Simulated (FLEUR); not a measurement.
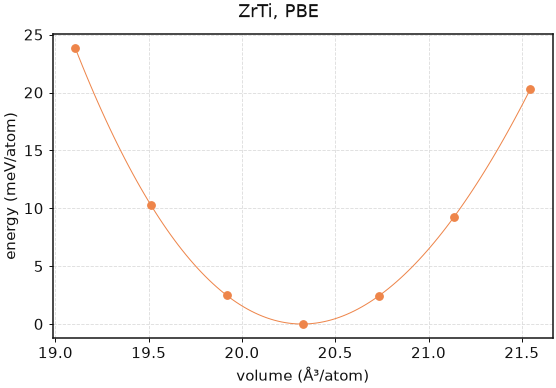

Figure. Energy against volume for ZrTi, space group P4/mmm (No. 123).

A third-order Birch–Murnaghan fit gives V0 = 20.32 Å³/atom, B0 = 96.1 GPa and B′ = 3.4. The energy is 23.87 meV/atom at volume 19.11 Å³/atom and 20.28 meV/atom at 21.55 Å³/atom; the lowest computed point is at volume 20.33 Å³/atom (0.00 meV/atom).

Method: all-electron LAPW DFT, no spin polarisation; energies at scaled volumes of the given cell, shape and fractions fixed, counted from the fit's minimum, third-order Birch-Murnaghan fit (FLEUR MaX-R8.1 (later development tree)). Level: PBE.

```tsv
setting	value
k mesh	9×9×6
occupations	Fermi–Dirac
smearing width	0.05 eV
potentials	all electron
program settings	basis FLAPW, kmax 4.14 1/bohr
```

Cell as given: a = 3.112 Å, b = 3.112 Å, c = 4.198 Å, α = 90.00°, β = 90.00°, γ = 90.00°; 2 atoms.

Note: the atomic fractions, and in a volume scan the shape, are frozen while scaling, which makes layered, chain and framework solids too stiff.
